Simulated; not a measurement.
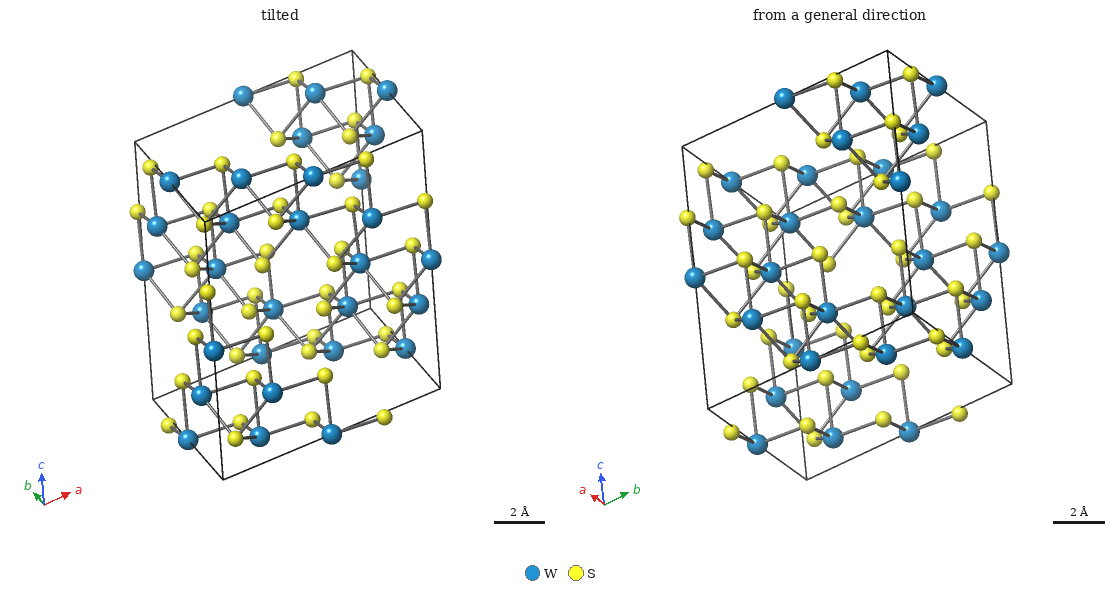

The image is a ball-and-stick drawing of a crystal, viewed slightly off an axis and from a general direction. Thin lines show the supercell, with boundary atoms drawn in all their periodic places. The host is WS2, in a cell of 48 sites, and the cell carries a charge of -2.

### Where does the cell differ from the host, and how?

A tungsten vacancy. Around the empty site lie six S at about 2.5 Å.

Results below were computed with an electronic-structure code, DFT PBE, scalar-relativistic, plane waves, PAW; the settings were an energy cutoff of 420 eV, a 2×2×2 mesh of k-points, Gaussian smearing of 0.01 eV, collinear spins.

### Is there a net spin in the supercell?

Yes, a net moment of 2.0 μB per cell in this solution.

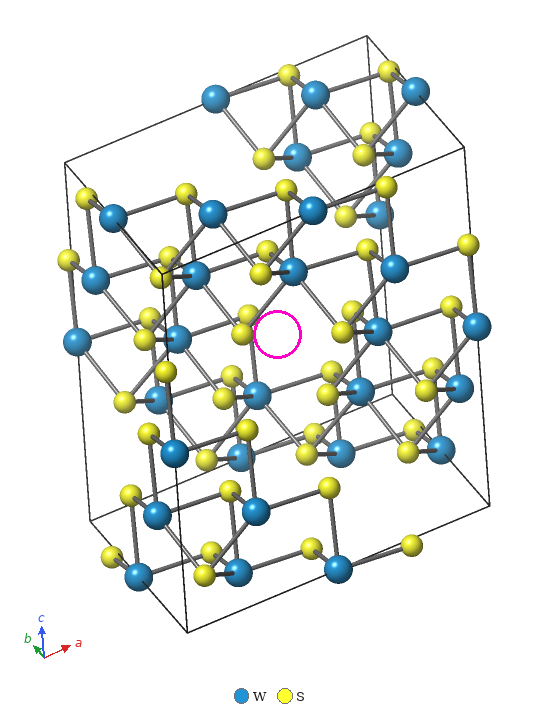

The same cell with a ring at the defect's site.

The atoms were relaxed in the host's cell with the program, DFT PBE, scalar-relativistic, plane waves, PAW.

The PBE relaxation behind this (47 atoms in its input) took 3 min of wall time on 4 threads of Intel Xeon Platinum 8488C (Sapphire Rapids), with a peak memory of 5.2 GiB. The machine was shared, so the time is rough. The program was a development build.
